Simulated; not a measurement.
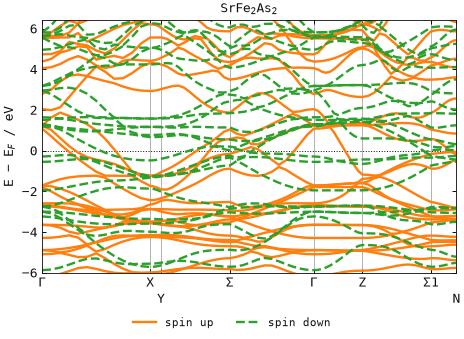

Band structure. Energies are counted from the Fermi level. The path runs straight from each named point to the next.

Q: Which Bravais lattice do the labels of the path belong to?

A: A body-centred tetragonal lattice: the path Γ–X–Y–Σ–Γ–Z–Σ1–N runs through the special points of its Brillouin zone.

System: SrFe$_{2}$As$_{2}$, space group I4/mmm (No. 139), 5 atoms in the primitive cell; a = 3.924 Å, c = 12.364 Å (tetragonal axes).

Method: r2SCAN, all-electron LAPW, collinear spin, ferromagnetic start, no spin-orbit coupling, 10×10×10 k mesh, Fermi-Dirac smearing of 0.05 eV.

Q: Is there a gap at the Fermi level?

A: A metal: bands cross the Fermi level along this path.

Q: Which levels at Γ lie nearest to the Fermi level?

A: At Γ the nearest levels lie 0.29 eV below and 1.08 eV above the Fermi level.

The run ends ferromagnetic, with 5.45 μB a cell. Spin-orbit coupling is left out, which matters for As. The magnetic state is the one that this start led to; another may lie lower. Bands are joined in order of energy, so crossings between the computed points show as kinks or gaps. In reduced coordinates of the cell that was run, X is (0, 0, 0.5), Y is (−0.05, 0.05, 0.5), Σ is (−0.275, 0.275, 0.275), Z is (0.5, 0.5, −0.5), Σ1 is (0.275, 0.725, −0.275) and N is (0, 0.5, 0).

The r2SCAN band structure behind this (5 atoms in its input) took 3.4 min on 4 threads of Arm Neoverse V1, with a peak memory of 2.5 GiB. Command: `dft run input.yaml --threads 4 --pin off --max-ram 14336MiB --backend cpu --events-out ev --progress --plain --runs-dir out`. The host was shared with other jobs. The program was a development build.
